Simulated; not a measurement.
Input file:

```
crystal:
  lattice:
    - [-4.2537394295, 0.0, 0.0]
    - [0.004538043, 0.0, 6.0158311103]
    - [0.0, 8.51185989, 0.0]
  atoms:
    - { symbol: Cu, position: [0.54233161, 0.26697891, 0.62640082] }
    - { symbol: Cu, position: [0.04233161, 0.76697891, 0.37359918] }
    - { symbol: Cu, position: [0.53040908, 0.26957505, 0.12391775] }
    - { symbol: Cu, position: [0.03040908, 0.76957505, 0.87608225] }
    - { symbol: I, position: [0.0413993, 0.01707121, 0.62482571] }
    - { symbol: I, position: [0.5413993, 0.51707121, 0.37517429] }
    - { symbol: I, position: [0.03165902, 0.01927583, 0.12526184] }
    - { symbol: I, position: [0.53165902, 0.51927583, 0.87473816] }
basis:
  ecutwfc: 420
  fft_grid_basis: typed
kpoints:
  mp_grid: { grid: [6, 4, 4] }
hamiltonian:
  xc: pbesol
  pseudopotentials: { kind: paw }
scf:
  occupations: { method: gaussian, width: 0.05 }
  n_extra_bands: 8
output:
  forces: true
  stress: false
  eigenvalues: true
  bader: false
  write_density: false
  volumetric_format: npy
  band_densities:
    - { e_range: [-1.13, -0.52] }
    - { e_range: [0.52, 1.13] }
    - { e_range: [-2.67, -0.5] }
    - { e_range: [-6.33, -4.21] }
    - { e_range: [-14.74, -13.88] }
  dos:
    e_range: [-30, 8]
    de: 0.02
    method: { smearing: { sigma: 0.03, scheme: gaussian } }
    projected: { site_lists: { Cu: [Cu], I: [I] } }
checkpoint:
  read: start.run
  write: ck
  compress: false
  write_wavefunctions: false
  write_every: 100000
```

Run with:

```sh
dft run input.yaml --threads 2 --pin off --max-ram 4096MiB --backend cpu --events-out ev --progress --plain --runs-dir out
```

The picture shows the conventional cell (a = 4.25 Å, b = 8.51 Å, c = 7.37 Å, α = 90.00°, β = 125.23°, γ = 90.00°).

Space group Pc. Spin-orbit coupling, left out here, splits and shifts the levels of such heavy elements, by tenths of an eV up to several eV. The cell comes from a database of computed structures, not from a measurement.

These are results of an electronic-structure code, DFT PBEsol, scalar-relativistic, plane waves, PAW, not measurements.

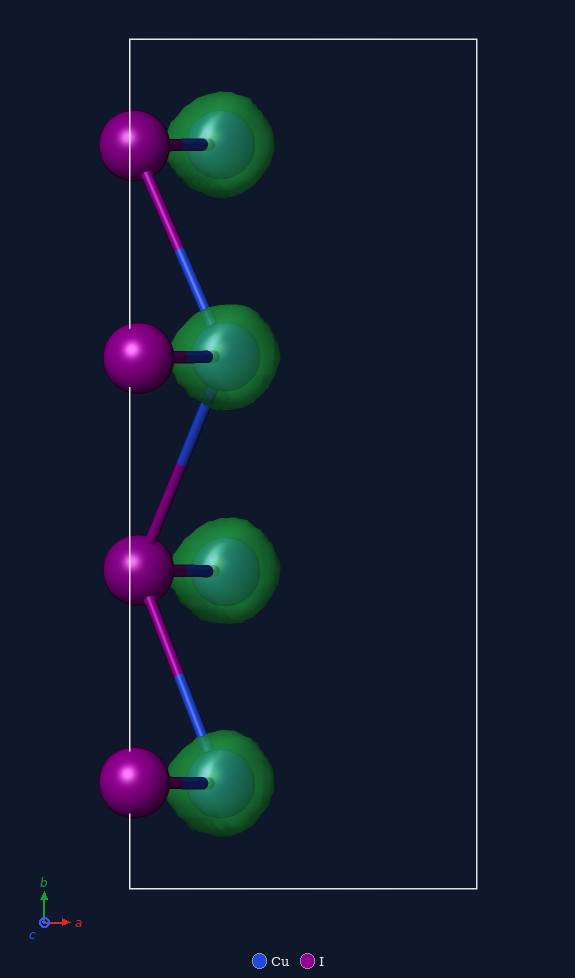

CuI. Density of the Kohn–Sham states from −0.6 to 0.0 eV about the valence-band maximum (the top of the valence band), scaled to one electron a cell: green surface at 0.06 1/Å³, in the conventional cell seen along the c axis.

In a PAW calculation such maps are meaningful between the atoms, not at the nuclei.

### Describe these states.

Projected on a minimal set of atomic orbitals (Löwdin), they are Cu 3d (55 %) and I 5p (45 %).
- In space (atomic cells sized by Bader volumes) the density divides as Cu about 65 % and I about 35 %.
- Little of the density lies between the atoms' surroundings.

Cost of the run: 2.4 min on 2 threads of Arm Neoverse N1 (shared host), peak memory 0.96 GiB.
